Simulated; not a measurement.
System: AlIn₂N₃, space group Cmc2_1 (No. 36).

Structure:
```cif
data_structure
_symmetry_space_group_name_H-M 'P 1'
_symmetry_Int_Tables_number 1
_cell_length_a 5.8768
_cell_length_b 5.8768
_cell_length_c 5.4450
_cell_angle_alpha 90.000
_cell_angle_beta 90.000
_cell_angle_gamma 59.841
_cell_volume 162.59
loop_
_atom_site_label
_atom_site_type_symbol
_atom_site_fract_x
_atom_site_fract_y
_atom_site_fract_z
_atom_site_occupancy
Al1 Al 0.34070 0.65930 0.98930 1
Al2 Al 0.65930 0.34070 0.48930 1
In1 In 0.98850 0.33550 0.98730 1
In2 In 0.66450 0.01150 0.98730 1
In3 In 0.01150 0.66450 0.48730 1
In4 In 0.33550 0.98850 0.48730 1
N1 N 0.97050 0.33280 0.38480 1
N2 N 0.66720 0.02950 0.38480 1
N3 N 0.02950 0.66720 0.88480 1
N4 N 0.33280 0.97050 0.88480 1
N5 N 0.36720 0.63280 0.33850 1
N6 N 0.63280 0.36720 0.83850 1
```

Computed with an electronic-structure code: volume, enthalpy and cell of a crystal along a series of hydrostatic pressures at zero temperature, keeping its symmetry; changes are against the given cell; the k mesh follows the cell and the gap; plane waves with PAW datasets, Γ-centred k mesh. Level: PBEsol, no spin polarisation.

```
                        setting     value
                    wave cutoff    420 eV
                    occupations  Gaussian
        k mesh at zero pressure     6×6×6
smearing width at zero pressure   0.02 eV
```

The change of b equals the change of a.

What does the calculation give for the volume change, band gap, change of a and change of c against applied pressure? The applied pressure takes the values −1, 0, 1, 4, 12, 25 GPa.

The volume change falls from 0.66 % at applied pressure −1 GPa to −11.57 % at 25 GPa. The band gap stays open and runs from 0.925 eV at applied pressure −1 GPa to 1.471 eV at 25 GPa. The change of a falls from 0.21 % at applied pressure −1 GPa to −3.79 % at 25 GPa. The change of c falls from 0.24 % at applied pressure −1 GPa to −4.37 % at 25 GPa.

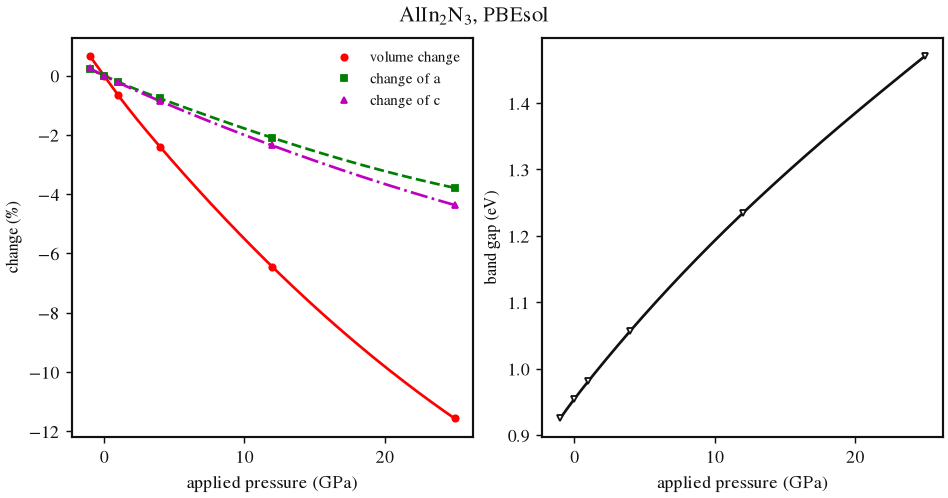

Cost: 6 timed runs behind this (inputs of 12 atoms) needed 91 s to 3.3 min of wall time each (median 1.7 min), on 2 to 4 threads of Arm Neoverse V2 or Intel Xeon at 2.5 GHz (Skylake/Cascade Lake). Among them: PBEsol cell relaxation, 3.3 min on 4 threads. Launch command of the longest: `dft run input.yaml --threads 4 --pin off --max-ram 12288MiB --backend cpu --events-out ev --progress --plain --runs-dir out`. The hosts were shared with other jobs. The program was a development build.
